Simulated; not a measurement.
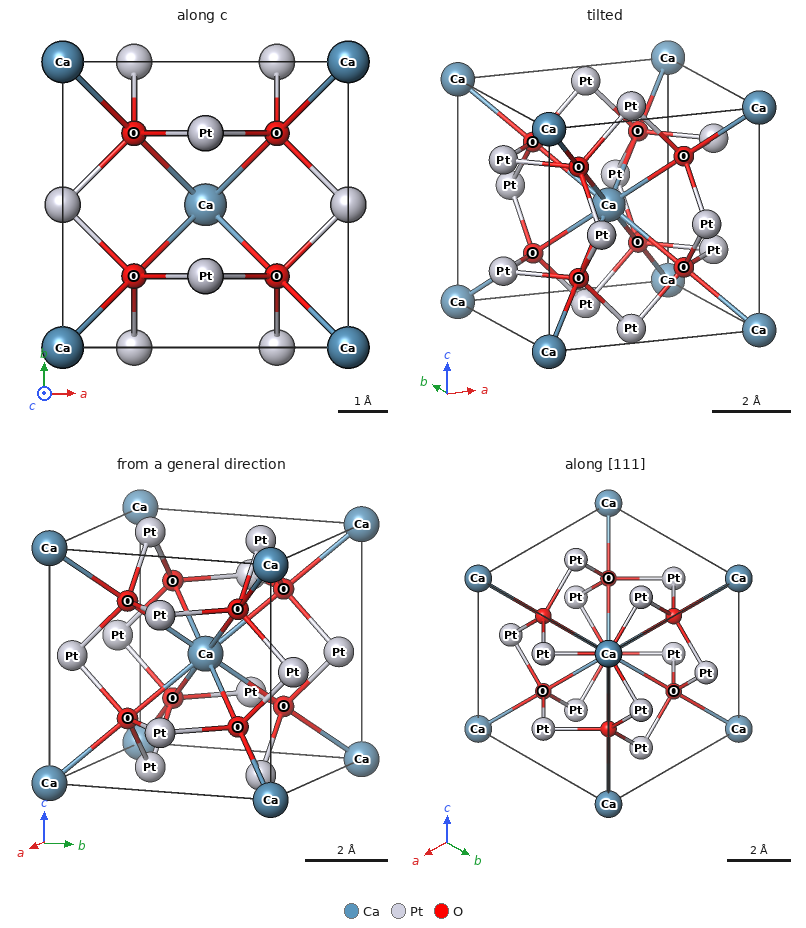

Ball-and-stick drawing of the structure, looking along the c axis, slightly off an axis, from a general direction and along [111]. The parallelepiped is the conventional unit cell.

### Formula?

CaPt3O4. The cell holds 2 Ca, 6 Pt, 8 O, counting shared atoms by their share.

### What are the crystal system and the lattice centring?

Primitive cubic.

### Space group?

Pm-3n (No. 223), with Ca on 2a, Pt on 6c and O on 8e.

### What are the neighbours of O?

Each O has three Pt and two Ca in a distorted trigonal bipyramidal arrangement (about 2.1 Å to Pt, 2.5 Å to Ca).

### What lies around Ca?

Eight O in a cubic arrangement at about 2.5 Å. Not all metal-metal contacts are counted.

### What is the topology of the bonding, in broad terms?

The bonds build a three-dimensional framework.

The starting point was a structure listed in the Materials Project. Earlier steps of the study may have refined or changed the cell and positions. It was run through an electronic-structure code as a DFT input.

At this level of theory the cell isn't at rest (stretched, at -7 GPa), so its distances can differ from those at equilibrium, the more so the softer the solid.

Timing: the run behind this (16 atoms in its input) took 90 s of wall time on one thread of Arm Neoverse V1. Command: `dft run input.yaml --threads 1 --pin off --max-ram 2560MiB --backend cpu --events-out ev --progress --plain --runs-dir out`. The host was shared with other jobs. The program was a development build.
